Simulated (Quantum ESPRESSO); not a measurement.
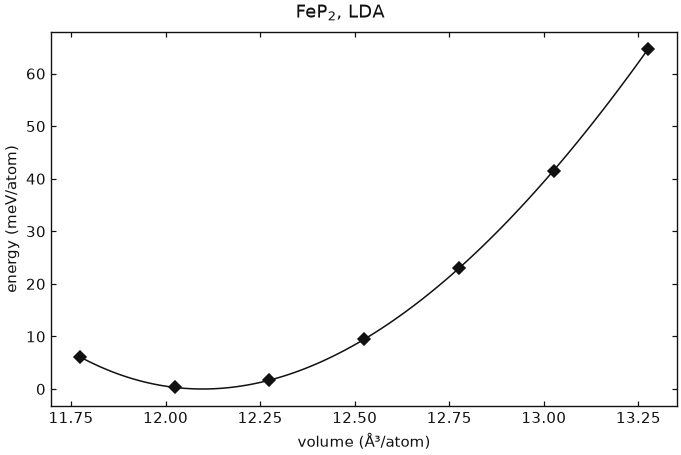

The figure shows the energy against volume for FeP₂, space group Pnnm (No. 58).

Starting cell:
```xyz
6
Lattice="4.9182 0.0000 0.0000 0.0000 5.6270 0.0000 0.0000 0.0000 2.7154" Properties=species:S:1:pos:R:3 pbc="T T T"
Fe    0.0000    0.0000    0.0000
Fe    2.4591    2.8135    1.3577
P     4.0772    3.5484    0.0000
P     0.8410    2.0786    0.0000
P     3.3001    0.7349    1.3577
P     1.6181    4.8921    1.3577
```

How it was computed, with Quantum ESPRESSO 7.5: plane-wave DFT, collinear spins; energies at scaled volumes of the given cell, shape and fractions fixed, counted from the fit's minimum, third-order Birch-Murnaghan fit. Level: LDA, collinear spin.

- k mesh: 3×3×6
- occupations: Fermi–Dirac
- smearing width: 0.05 eV
- potentials: GBRV 1.5 LDA
- wave cutoff: 761.9 eV
- density cutoff: 6095 eV

This calculation gives: equilibrium volume 12.10 Å³/atom and bulk modulus 214 GPa.

Now P is replaced by As on all its sites, which gives FeAs₂ in the same structure. The second calculation uses k mesh 3×3×5. Predict the effect.

The equilibrium volume rises from 12.10 to 14.44 Å³/atom (+19 %) and the bulk modulus falls from 214 to 173 GPa (−19 %).

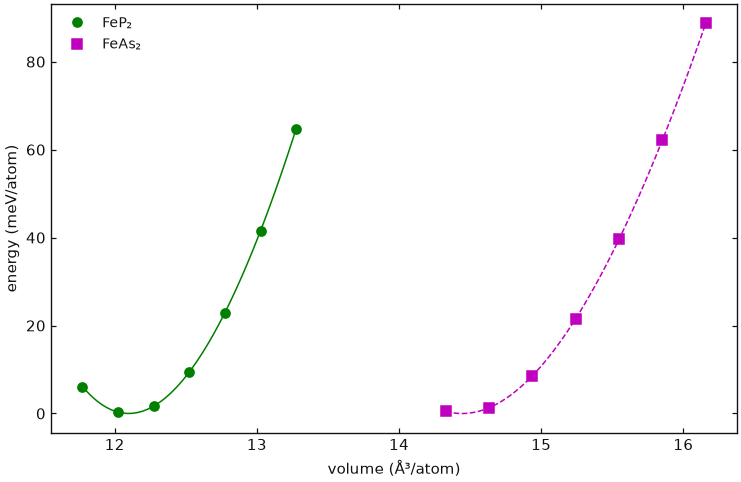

The two results together.

For both, limits of the calculation: coarse k mesh; the atomic fractions, and in a volume scan the shape, are frozen while scaling, which makes layered, chain and framework solids too stiff.

V0 and the bulk modulus come from third-order Birch–Murnaghan fits.

Of two timed runs behind this (LDA equation of state; inputs of 6 atoms), the shorter took 6.5 min of wall time and the longer 12 min, on 2 MPI ranks of Intel Xeon 6975P-C (Granite Rapids) or Intel Xeon Platinum 8259CL (Skylake/Cascade Lake). Launch command: `OMP_NUM_THREADS=1 mpirun -n 2 pw.x -nk 2 -in pw.in > pw.out`. The hosts were shared, so the times are rough.
